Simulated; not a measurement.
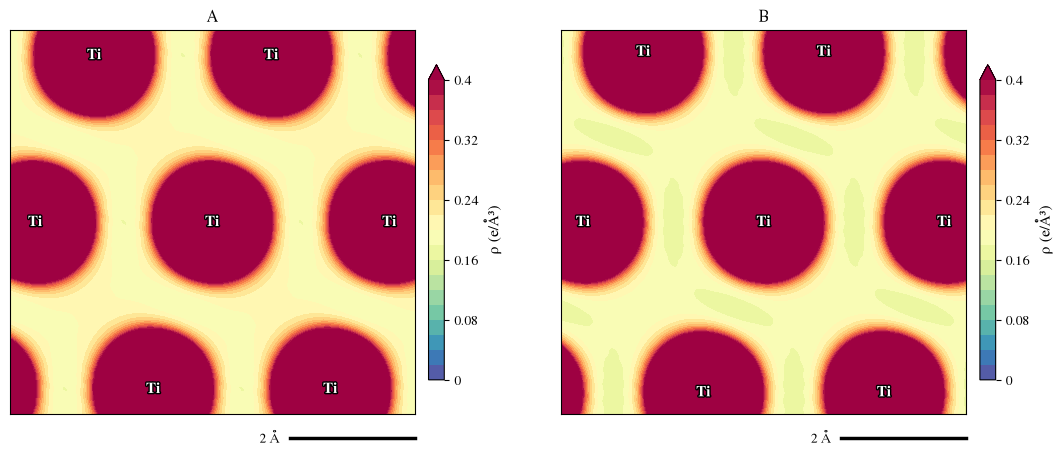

Ti. The valence electron density of two cells that differ in size, on the (11̄0) plane of each (indices in the axes of the calculation cell), at one length scale and on one colour scale; one has 17.3 and the other 18.4 Å³ an atom.

Theory: Kohn-Sham DFT of a periodic cell, CAM-B3LYP, built-in PAW.

The density is the valence pseudo-density of a PAW calculation; it isn't the true density close to the nuclei.

### Which is the denser cell? Describe the effect of the change.

Panel A is the smaller cell, by 6 % in volume. From the larger cell to the smaller, the shortest Ti–Ti contact goes from 2.88 to 2.82 Å, and the density at its midpoint from 0.17 to 0.18 e/Å³; the pressure goes from −9 to −1.7 GPa.

Cost: of two timed runs behind this (CAM-B3LYP single point), the shorter took 11 s of wall time and the longer 12 s, on 2 threads of AMD EPYC 7B13 (Zen 3). The hosts were shared with other jobs. The program was a development build.
